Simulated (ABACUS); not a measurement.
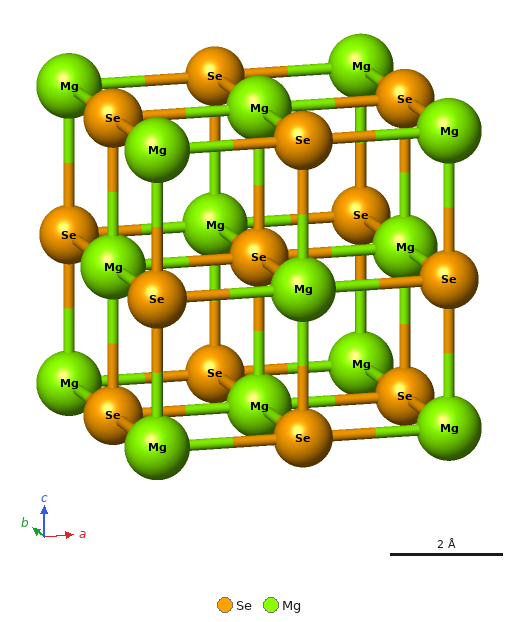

Figure 1. The input geometry (ball-and-stick view of the cell 4 times as large as that of the calculation, set on its symmetry axes, seen slightly off an axis). An atom can appear more than once, as a periodic image. Near neighbours in the periodic cell (some may lie outside the picture): Se has 6 Mg at 2.73 Å; Mg has 6 Se at 2.73 Å.

# Band-structure run, with input and output: MgSe (part 1 of 2)

System: MgSe (2 atoms in the cell).
Method: Kohn-Sham DFT of a periodic cell, PBEsol, PseudoDojo NC SR 0.5 PBE stringent, no spin polarisation (ABACUS 3.10.1).

The structure derives from an entry of the Crystallography Open Database. It belongs to a series of runs on one base structure; here: bands on the converged density.

The input
```
INPUT_PARAMETERS
suffix              MgSe
calculation         nscf
basis_type          pw
pseudo_dir          ./
symmetry            -1
dft_functional      pbesol
ecutwfc             105.0
pseudo_rcut         7
nspin               1
nbands              27
ks_solver           dav
smearing_method     fd
smearing_sigma      0.00367493
scf_thr             1e-08
scf_nmax            100
mixing_type         broyden
mixing_beta         0.7
init_chg            file
pw_diag_thr         1e-07
out_band            1
kpar                4
```

File STRU
```
ATOMIC_SPECIES
Se 78.9710 Se.upf
Mg 24.3050 Mg.upf

LATTICE_CONSTANT
1.8897261246

LATTICE_VECTORS
0.0000000000 2.7255000000 2.7255000000
2.7255000000 0.0000000000 2.7255000000
2.7255000000 2.7255000000 0.0000000000

ATOMIC_POSITIONS
Direct

Se
0.0
1
0.5000000000 0.5000000000 0.5000000000 1 1 1

Mg
0.0
1
0.0000000000 0.0000000000 0.0000000000 1 1 1
```

File KPT
```
K_POINTS
12
Line
0.00000000 0.00000000 0.00000000 10 // G
0.50000000 0.00000000 0.50000000 10 // X
0.50000000 0.25000000 0.75000000 10 // W
0.37500000 0.37500000 0.75000000 10 // K
0.00000000 0.00000000 0.00000000 10 // G
0.50000000 0.50000000 0.50000000 10 // L
0.62500000 0.25000000 0.62500000 10 // U
0.50000000 0.25000000 0.75000000 10 // W
0.50000000 0.50000000 0.50000000 10 // L
0.37500000 0.37500000 0.75000000 1 // K
0.62500000 0.25000000 0.62500000 10 // U
0.50000000 0.00000000 0.50000000 1 // X
```

Machine: 4 threads of Intel Xeon @ 2.90GHz (Ice Lake), 32 GiB of memory available, shared host.

Run as:
```bash
OMP_NUM_THREADS=1 mpirun -np 4 abacus > log
```

The program's output
```
ABACUS v3.10.1

               Atomic-orbital Based Ab-initio Computation at UStc

 ------------------------------------------------------------------------------------

 READING GENERAL INFORMATION
                           global_out_dir = OUT.MgSe/
                           global_in_card = INPUT
                               pseudo_dir = ./
                              orbital_dir =
                                    DSIZE = 4
                                    GSIZE = 1

 READING UNITCELL INFORMATION
                                    ntype = 2
                  lattice constant (Bohr) = 1.88973
              lattice constant (Angstrom) = 1

 READING ATOM TYPE 1
                               atom label = Se
                      L=0, number of zeta = 1
                      L=1, number of zeta = 1
                      L=2, number of zeta = 1
             number of atom for this type = 1

 READING ATOM TYPE 2
                               atom label = Mg
                      L=0, number of zeta = 1
                      L=1, number of zeta = 1
                      L=2, number of zeta = 1
             number of atom for this type = 1

                        TOTAL ATOM NUMBER = 2
DIRECT COORDINATES
    atom                   x                   y                   z     mag                  vx                  vy                  vz
taud_Se1            0.5000000000        0.5000000000        0.5000000000  0.0000        0.0000000000        0.0000000000        0.0000000000
taud_Mg1            0.0000000000        0.0000000000        0.0000000000  0.0000        0.0000000000        0.0000000000        0.0000000000

                          Volume (Bohr^3) = 273.253
                             Volume (A^3) = 40.4919

 Lattice vectors: (Cartesian coordinate: in unit of a_0)
                   +0             +2.7255             +2.7255
              +2.7255                  +0             +2.7255
              +2.7255             +2.7255                  +0
 Reciprocal vectors: (Cartesian coordinate: in unit of 2 pi/a_0)
            -0.183453           +0.183453           +0.183453
            +0.183453           -0.183453           +0.183453
            +0.183453           +0.183453           -0.183453
 The esolver type has been set to : ksdft_pw

                PAO radial cut off (Bohr) = 7

 Read in pseudopotential file is Se.upf
                     pseudopotential type = NC
          exchange-correlation functional = PBE
                 nonlocal core correction = 1
                        valence electrons = 24
                                     lmax = 2
                           number of zeta = 5
                     number of projectors = 6
                           L of projector = 0
                           L of projector = 0
                           L of projector = 1
                           L of projector = 1
                           L of projector = 2
                           L of projector = 2
 XC functional updated to : pbesol
          exchange-correlation functional = PBESOL
                PAO radial cut off (Bohr) = 7

 Read in pseudopotential file is Mg.upf
                     pseudopotential type = NC
          exchange-correlation functional = PBE
                 nonlocal core correction = 0
                        valence electrons = 10
                                     lmax = 1
                           number of zeta = 3
                     number of projectors = 4
                           L of projector = 0
                           L of projector = 0
                           L of projector = 1
                           L of projector = 1
 XC functional updated to : pbesol
          exchange-correlation functional = PBESOL
     initial pseudo atomic orbital number = 18

 SETUP THE ELECTRONS NUMBER
            electron number of element Se = 24
      total electron number of element Se = 24
            electron number of element Mg = 10
      total electron number of element Mg = 10
            AUTOSET number of electrons:  = 34
                           occupied bands = 17
                                   NBANDS = 27
                                   NLOCAL = 18

%%%%%%%%%%%%%%%%%%%%%%%%%%%%%%%%%%%%%%%%%%%%%%%%%%%%%%%%%%%%%%%%%%%%%%%%%%%%%%%%%%%%%%%%%%%%%%%%%%%%%%%%%%
 Warning: the number of valence electrons in pseudopotential > 6 for Se: [Ar] 3d10 4s2 4p4
 Warning: the number of valence electrons in pseudopotential > 2 for Mg: [Ne] 3s2
 Pseudopotentials with additional electrons can yield (more) accurate outcomes, but may be less efficient.
 If you're confident that your chosen pseudopotential is appropriate, you can safely ignore this warning.
%%%%%%%%%%%%%%%%%%%%%%%%%%%%%%%%%%%%%%%%%%%%%%%%%%%%%%%%%%%%%%%%%%%%%%%%%%%%%%%%%%%%%%%%%%%%%%%%%%%%%%%%%%

 SETUP THE PLANE WAVE BASIS
 energy cutoff for charge/potential (unit:Ry) = 420
            fft grid for charge/potential = [ 48, 48, 48 ]
                        fft grid division = [ 1, 1, 1 ]
        big fft grid for charge/potential = [ 48, 48, 48 ]
                                     nbxx = 110592
                                     nrxx = 110592

 SETUP PLANE WAVES FOR CHARGE/POTENTIAL
                    number of plane waves = 39693
                         number of sticks = 1531

 PARALLEL PW FOR CHARGE/POTENTIAL
     PROC   COLUMNS(POT)             PW
        1           1531          39693
 --------------- sum -------------------
        1           1531          39693
                            number of |g| = 379
                                  max |g| = 37.9627
                                  min |g| = 0

----------- Double Check Mixing Parameters Begin ------------
mixing_type: broyden
mixing_beta: 0.7
mixing_gg0: 1
mixing_gg0_min: 0.1
mixing_ndim: 8
----------- Double Check Mixing Parameters End ------------

 SETUP K-POINTS
                                    nspin = 1
                                   nkstot = 102
K-POINTS DIRECT COORDINATES
 KPOINTS    DIRECT_X    DIRECT_Y    DIRECT_Z  WEIGHT
       1  0.00000000  0.00000000  0.00000000  1.0000
       2  0.05000000  0.00000000  0.05000000  1.0000
       3  0.10000000  0.00000000  0.10000000  1.0000
       4  0.15000000  0.00000000  0.15000000  1.0000
       5  0.20000000  0.00000000  0.20000000  1.0000
       6  0.25000000  0.00000000  0.25000000  1.0000
       7  0.30000000  0.00000000  0.30000000  1.0000
       8  0.35000000  0.00000000  0.35000000  1.0000
       9  0.40000000  0.00000000  0.40000000  1.0000
      10  0.45000000  0.00000000  0.45000000  1.0000
      11  0.50000000  0.00000000  0.50000000  1.0000
      12  0.50000000  0.02500000  0.52500000  1.0000
      13  0.50000000  0.05000000  0.55000000  1.0000
      14  0.50000000  0.07500000  0.57500000  1.0000
      15  0.50000000  0.10000000  0.60000000  1.0000
      16  0.50000000  0.12500000  0.62500000  1.0000
      17  0.50000000  0.15000000  0.65000000  1.0000
      18  0.50000000  0.17500000  0.67500000  1.0000
      19  0.50000000  0.20000000  0.70000000  1.0000
      20  0.50000000  0.22500000  0.72500000  1.0000
      21  0.50000000  0.25000000  0.75000000  1.0000
      22  0.48750000  0.26250000  0.75000000  1.0000
      23  0.47500000  0.27500000  0.75000000  1.0000
      24  0.46250000  0.28750000  0.75000000  1.0000
      25  0.45000000  0.30000000  0.75000000  1.0000
      26  0.43750000  0.31250000  0.75000000  1.0000
      27  0.42500000  0.32500000  0.75000000  1.0000
      28  0.41250000  0.33750000  0.75000000  1.0000
      29  0.40000000  0.35000000  0.75000000  1.0000
      30  0.38750000  0.36250000  0.75000000  1.0000
[... 72 further k points ...]

           k-point number in this process = 26
       minimum distributed K point number = 25

[... K-POINTS CARTESIAN COORDINATES: 26 rows ...]

[... K-POINTS DIRECT COORDINATES: 26 rows ...]

 SETUP PLANE WAVES FOR WAVE FUNCTIONS
     energy cutoff for wavefunc (unit:Ry) = 105
              fft grid for wave functions = [ 48, 48, 48 ]
                    number of plane waves = 5985
                         number of sticks = 433

 PARALLEL PW FOR WAVE FUNCTIONS
     PROC   COLUMNS(POT)             PW
        1            433           5985
 --------------- sum -------------------
        1            433           5985

 SETUP NONLOCAL PSEUDOPOTENTIALS IN PLANE WAVE BASIS
 Se non-local projectors:
 projector 1 L=0
 projector 2 L=0
 projector 3 L=1
 projector 4 L=1
 projector 5 L=2
 projector 6 L=2
 Mg non-local projectors:
 projector 1 L=0
 projector 2 L=0
 projector 3 L=1
 projector 4 L=1
      TOTAL NUMBER OF NONLOCAL PROJECTORS = 26

 Init Non-Local PseudoPotential table :
 Init Non-Local-Pseudopotential done.

                                     npwx = 4992

 Make real space PAO into reciprocal space.
       max mesh points in Pseudopotential = 701
     dq(describe PAO in reciprocal space) = 0.01
                                    max q = 1234

 number of pseudo atomic orbitals for Se is 5
WARNING: norm of atomic wavefunction # 4 of atomic type Se is 0.999994, renormalized
WARNING: norm of atomic wavefunction # 5 of atomic type Se is 0.99943, renormalized

 number of pseudo atomic orbitals for Mg is 3
WARNING: norm of atomic wavefunction # 3 of atomic type Mg is 0.994263, renormalized

 -------------------------------------------
 NONSELF-CONSISTENT
 -------------------------------------------
                                 init_chg = file
 try to read charge from file
 Read in the charge density: OUT.MgSe//MgSe-CHARGE-DENSITY.restart

 PW ALGORITHM --------------- ION=   1  ELEC=   1--------------------------------

 k(1/102) Iter steps (avg)=8 threshold=1e-07
```
